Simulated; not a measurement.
# BaTiO3: what the fields show

```
Ba Ti O
1.0
     3.87544   -2.74036   -2.74036
     0.00000    2.74032   -2.74032
     3.87544    2.74036    2.74036
Ba Ti O
2 2 6
Direct
  0.00037 0.00076 0.99963
  0.50037 0.00076 0.49963
  0.00036 0.50078 0.49964
  0.50036 0.50078 0.99964
  0.75039 0.50075 0.24961
  0.25039 0.50075 0.74961
  0.00038 0.00075 0.49962
  0.50038 0.00075 0.99962
  0.75039 0.50074 0.74961
  0.25039 0.50074 0.24961
```

Space group Pm-3m (the run itself found Amm2); computed pressure about 20 GPa in this cell; computed without spin polarisation.

Method: DFT, PAW plane waves, r2SCAN.

Core electrons are frozen (PAW), and the valence fields are smoothed inside the atomic spheres.

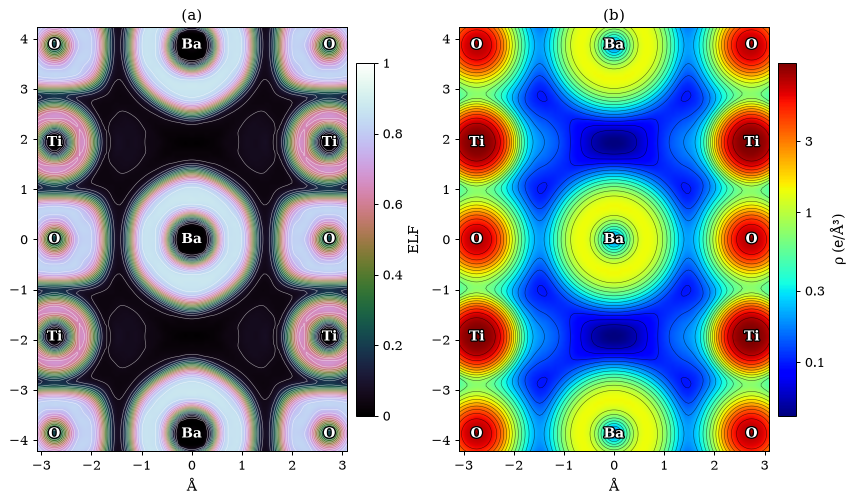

Figure 1. (a) electron localisation function; (b) valence electron density on the (001) plane of the calculation cell with its axes reversed.

Interpret the plot.

- The section cuts through Ba, Ti and O sites.
- Ti–O (1.94 Å): ρ is about 0.73 e/Å³ halfway; the ELF peaks at about 0.85 in the valence shell of O, 0.6 Å from its nucleus, and is about 0.20 at the midpoint: no shared electron pair shows on this line.
- Ba–O (2.74 Å): ρ at the midpoint is about 0.23 e/Å³; the ELF is about 0.15 at the midpoint (a largely ionic contact).
- Between the atoms the lowest density in this plane is 0.04 e/Å³.
- The features right at Ba and Ti lie inside the PAW spheres, where the map follows smoothed inner orbitals and isn't to be read closely.

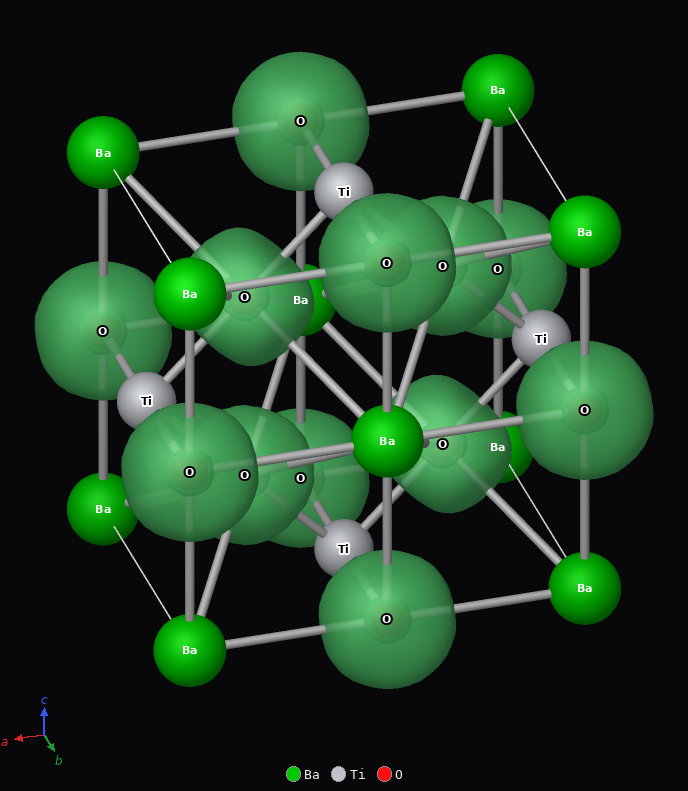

Figure 2. Isosurface of the electron localisation function at 0.65 (green), seen at an oblique angle. Only the valence region is drawn (cores and ρ < 0.01 e/Å³ removed). Sticks mark near contacts.

Where are the electrons localised?

At this value the surface marks out six regions wrapped around O (the valence shell of each), counted in one cell of 10 atoms. Regions shared between cells count once.

Run time: the run behind this (10 atoms in its input) needed 2.8 min of wall time on 2 threads of Intel Xeon Platinum 8375C (Ice Lake), with a peak memory of 0.85 GiB. The command was `dft run input.yaml --threads 2 --pin off --max-ram 3584MiB --backend cpu --events-out ev --progress --plain --runs-dir out`. The host was shared, and the program was a development build.
